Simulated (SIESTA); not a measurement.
# Sn (I4/mmm) in SIESTA: further runs, part 2 of 2

SIESTA 5.4.2. The steps go on from the part before.

**4. Single point, LDA, 26.81 Å³/atom**

Contents of Sn.fdf:

```
SystemName                      Sn
SystemLabel                     Sn
NumberOfSpecies                 1
NumberOfAtoms                   1
%block ChemicalSpeciesLabel
  1  50 Sn
%endblock ChemicalSpeciesLabel

LatticeConstant                 1.0 Ang
%block LatticeVectors
    -2.0155702798     2.0155702798     1.6496136136
     2.0155702798    -2.0155702798     1.6496136136
     2.0155702798     2.0155702798    -1.6496136136
%endblock LatticeVectors
AtomicCoordinatesFormat         Fractional
%block AtomicCoordinatesAndAtomicSpecies
     0.0000000000     0.0000000000     0.0000000000  1  Sn
%endblock AtomicCoordinatesAndAtomicSpecies

%block kgrid.MonkhorstPack
   10   0   0  0.0
    0  10   0  0.0
    0   0  10  0.0
%endblock kgrid.MonkhorstPack
XC.Functional                   LDA
XC.Authors                      PW92
PAO.BasisSize                   DZP
PAO.EnergyShift                 0.003 Ry
Mesh.Cutoff                     500 Ry
OccupationFunction              FD
ElectronicTemperature           0.05 eV
MaxSCFIterations                120
SCF.MustConverge                false
SCF.Mixer.Method                Pulay
SCF.Mixer.Weight                0.25
SCF.Mixer.History               8
SCF.DM.Tolerance                5.0e-05
SCF.H.Tolerance                 1.0e-03 eV
WriteForces                     true
Charge.Mulliken                 end
%block PAO.Basis
  Sn 4
  n=5 0 2
    6.393 0.000
  n=5 1 2
    8.565 0.000
  n=4 2 2
    3.767 0.000
  n=5 2 1
    8.565
%endblock PAO.Basis
```

Launch:

```bash
> siesta < Sn.fdf > Sn.out 2>&1
```

Wall time 28 s (1 thread of Arm Neoverse V1, shared host); peak memory 0.21 GiB.

Results (log left out):

```yaml
Free_energy: -2137.9106 eV
Pressure: -1.3 GPa
Band_gap_on_the_k_mesh: none (metal or under the smearing width)
```

Caveat: the basis of atomic orbitals isn't converged, which shifts pressures, moduli and gaps.

**5. Single point, LDA, 27.35 Å³/atom**

Edit Sn.fdf of step 4 so:

```diff
@@ -10,5 +10,5 @@
 %block LatticeVectors
-    -2.0155702798     2.0155702798     1.6496136136
-     2.0155702798    -2.0155702798     1.6496136136
-     2.0155702798     2.0155702798    -1.6496136136
+    -2.0291894110     2.0291894110     1.6607599896
+     2.0291894110    -2.0291894110     1.6607599896
+     2.0291894110     2.0291894110    -1.6607599896
 %endblock LatticeVectors
```

Launch:

```bash
> siesta Sn.fdf > Sn.out 2>&1
```

Wall time 25 s (1 thread of Arm Neoverse V1, shared host); peak memory 0.21 GiB.

The run converged. Its results:

| Quantity | Value |
| --- | --- |
| Free energy | -2137.9042 eV |
| Pressure | -2.3 GPa |
| Band gap on the k mesh | none (metal or under the smearing width) |

Caveat: the basis of atomic orbitals isn't converged, which shifts pressures, moduli and gaps.

**6. Single point, LDA, 27.90 Å³/atom**

Edit Sn.fdf of step 5 so:

```diff
@@ -10,5 +10,5 @@
 %block LatticeVectors
-    -2.0291894110     2.0291894110     1.6607599896
-     2.0291894110    -2.0291894110     1.6607599896
-     2.0291894110     2.0291894110    -1.6607599896
+    -2.0426281431     2.0426281431     1.6717587207
+     2.0426281431    -2.0426281431     1.6717587207
+     2.0426281431     2.0426281431    -1.6717587207
 %endblock LatticeVectors
```

Potentials or basis: PseudoDojo 0.4 standard (LDA files), DZP (energy shift 0.003 Ry; two zetas on semicore shells).

Launch:

```bash
> siesta < Sn.fdf > Sn.out 2>&1
```

It took 28 s on 1 thread of Arm Neoverse V1, shared host; peak memory 0.21 GiB.

The run converged. Its results:

```
Free energy            : -2137.8947 eV
Pressure               : -3.2 GPa
Band gap on the k mesh : none (metal or under the smearing width)
```

Caveat: the basis of atomic orbitals isn't converged, which shifts pressures, moduli and gaps.

**7. Single point, LDA, 28.45 Å³/atom**

Edit Sn.fdf of step 6 so:

```diff
@@ -10,5 +10,5 @@
 %block LatticeVectors
-    -2.0426281431     2.0426281431     1.6717587207
-     2.0426281431    -2.0426281431     1.6717587207
-     2.0426281431     2.0426281431    -1.6717587207
+    -2.0558923339     2.0558923339     1.6826146010
+     2.0558923339    -2.0558923339     1.6826146010
+     2.0558923339     2.0558923339    -1.6826146010
 %endblock LatticeVectors
```

Launch:

```bash
> siesta Sn.fdf > Sn.out 2>&1
```

Wall time 27 s (1 thread of Arm Neoverse V1, shared host); peak memory 0.21 GiB.

Results (log left out):

```yaml
Free_energy: -2137.8823 eV
Pressure: -4.0 GPa
Band_gap_on_the_k_mesh: none (metal or under the smearing width)
```

Caveat: the basis of atomic orbitals isn't converged, which shifts pressures, moduli and gaps.

**8. Single point, LDA, 28.99 Å³/atom**

Edit Sn.fdf of step 7 so:

```diff
@@ -10,5 +10,5 @@
 %block LatticeVectors
-    -2.0558923339     2.0558923339     1.6826146010
-     2.0558923339    -2.0558923339     1.6826146010
-     2.0558923339     2.0558923339    -1.6826146010
+    -2.0689875426     2.0689875426     1.6933321804
+     2.0689875426    -2.0689875426     1.6933321804
+     2.0689875426     2.0689875426    -1.6933321804
 %endblock LatticeVectors
```

Launch:

```bash
> siesta < Sn.fdf > Sn.out 2>&1
```

Run time: 29 s. Hardware: 1 thread of Arm Neoverse V1, shared host; peak memory 0.21 GiB.

It converged, with:

```yaml
Free_energy: -2137.8674 eV
Pressure: -4.7 GPa
Band_gap_on_the_k_mesh: none (metal or under the smearing width)
```

Caveat: the basis of atomic orbitals isn't converged, which shifts pressures, moduli and gaps.

**9. Equation of state, LDA**

Potentials or basis: PseudoDojo 0.4 standard (LDA files), DZP (energy shift 0.003 Ry; two zetas on semicore shells).

No new run: the results of the series are fitted here.

Results:

```
Equilibrium volume                        : 26.15 Å³/atom
Bulk modulus at fixed shape and positions : 58 GPa
Pressure derivative of the bulk modulus   : 4.7
```

Energy against volume, from the lowest point:
```
volume (Å³/atom)  energy (meV/atom)
          25.712               1.27
          26.259               0.00
          26.806               2.75
          27.353               9.11
          27.901              18.67
          28.448              31.04
          28.995              45.94
```

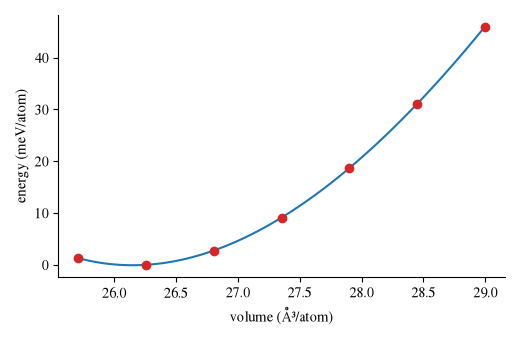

E(V) and its fit.

Caveat: the cell was scaled at fixed shape and fractional positions, which overstates the stiffness of a crystal with free parameters, most of all of layers and chains; the basis of atomic orbitals isn't converged, which shifts pressures, moduli and gaps.
